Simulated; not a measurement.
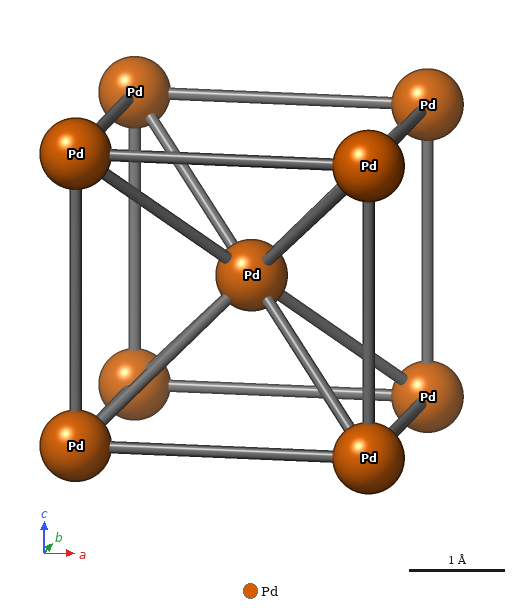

The starting point is a symmetric starting cell of Pd. The picture is a ball-and-stick view of the conventional cell (2 times the calculation's cell), seen slightly off an axis. Lengths and directions refer to the drawn axes.

These are results of an electronic-structure code, DFT r2SCAN, scalar-relativistic, plane waves, PAW, not measurements. (plane-wave cutoff 500 eV; k-point mesh 18 × 18 × 18; occupations gaussian; smearing width 0.1 eV; no spin polarisation)

Change: All lengths are scaled by +4.8 % (volume +15.0 %), the atoms keeping their fractional coordinates. No relaxation follows. The starting cell wasn't computed here and needn't be at equilibrium, so the pressure needn't be due to the change alone.

**What is the effect?**

Among the bonded contacts that change: Pd–Pd 3.145 → 3.295 Å, Pd–Pd 2.723 → 2.853 Å. The space group stays Im-3m (No. 229). The pressure is −19.3 GPa (not all of it need come from the change, since the unchanged cell can be under pressure at this level too). All forces vanish by symmetry.

Drawn alike, the variant:

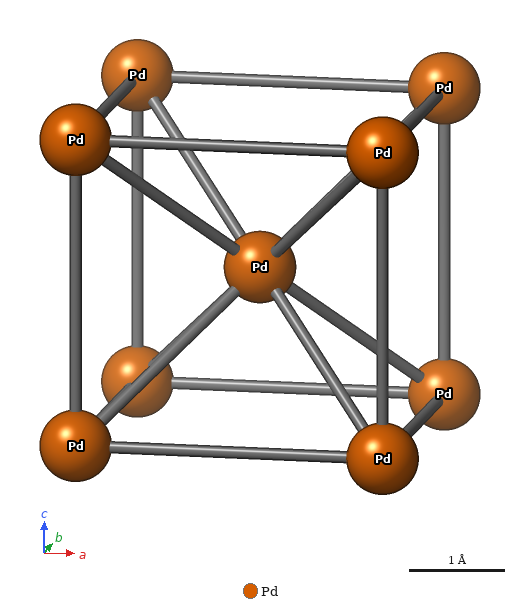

Cost: the r2SCAN single point behind this took 7.7 s of wall time on one thread (processor not recorded). Command: `dft run input.yaml --threads 1 --pin off --max-ram 1331MiB --backend cpu --events-out ev --progress --plain --runs-dir out`. The program was a development build.
